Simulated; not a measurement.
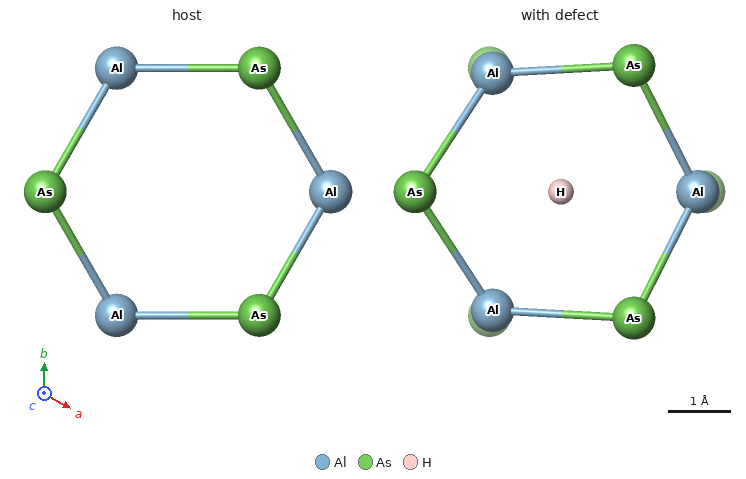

Left: perfect AlAs. Right: the same region with one point defect, after relaxing the atoms in a supercell of 48 sites. The picture is a ball-and-stick view of the atoms within 4.6 Å of one point, in a slice 5.0 Å thick across the line of sight, seen along the c axis.

All numbers below come from DFT PBE, scalar-relativistic, plane waves, PAW. (plane-wave cutoff 420 eV; k-point mesh 2 × 2 × 2; occupations gaussian; smearing width 0.01 eV; mesh shifted by (0.5, 0.5, 0.5); collinear spin) The cell is small and the k-mesh coarse, so the numbers are rough. The axes drawn are those of the host's conventional cell.

Which defect is it?

Answer. An extra hydrogen atom is put between the host's atoms (an interstitial).

The charge state of the cell is 0.

How does the lattice respond?

Answer. The H atom starts with 3 Al at 2.62 Å, 6 As at 2.67 to 3.08 Å around its place and ends with 3 Al at 2.26 Å, 3 As at 2.67 Å. Of the host's atoms, an aluminium atom moves furthest from its site, by 0.10 Å. The H atom itself moves about 0.86 Å from where it was put, the exact value depending on how a shift of the host is counted. The cell's net moment is 1.00 μB. Relaxing the atoms from the host's sites lowers the energy by 0.14 eV. At a tolerance of 0.02 Å the relaxed supercell has space group R3.

Wall times, where recorded: PBE single point (48 atoms), 60 s on 4 threads of Arm Neoverse N1; PBE relaxation (49 atoms), 7.9 min on 4 threads of virtual AMD Turin (Zen 5). Launch command of the longer: `dft run input.yaml --threads 4 --pin off --max-ram 10240MiB --backend cpu --events-out ev --progress --plain --runs-dir out`. This isn't a like-for-like benchmark. The machines were shared with other jobs. The program was a development build.
